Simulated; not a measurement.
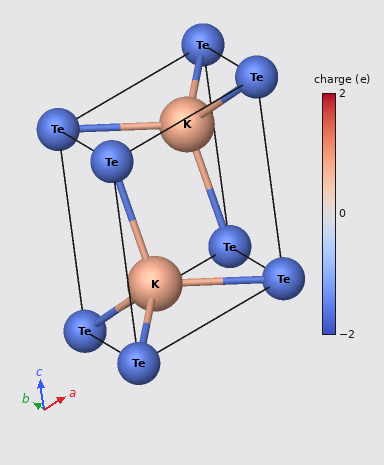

We look at a ball-and-stick model of the crystal slightly off an axis. The parallelepiped is the simulation cell. The atoms of this K2Te cell are coloured by their Bader charge.

The calculation used DFT, PAW plane waves, PBE, spin-orbit, with a kinetic-energy cutoff of 420 eV, a 6×6×6 k-point grid, Gaussian smearing of 0.095 eV, no moments seeded, so the run stays non-magnetic, spinor wavefunctions.

### Summarise the charge transfer.

Most positive: K; most negative: Te. Charges: about K +0.8 e; Te -1.5 e.

Provenance: a structure as deposited in the Crystallography Open Database, scaled to 100.2 % of the listed volume; not relaxed. An electronic-structure calculation with the program was run on it.

The run behind this (3 atoms in its input) took 42 s on 2 threads (processor not recorded). The program was a development build.
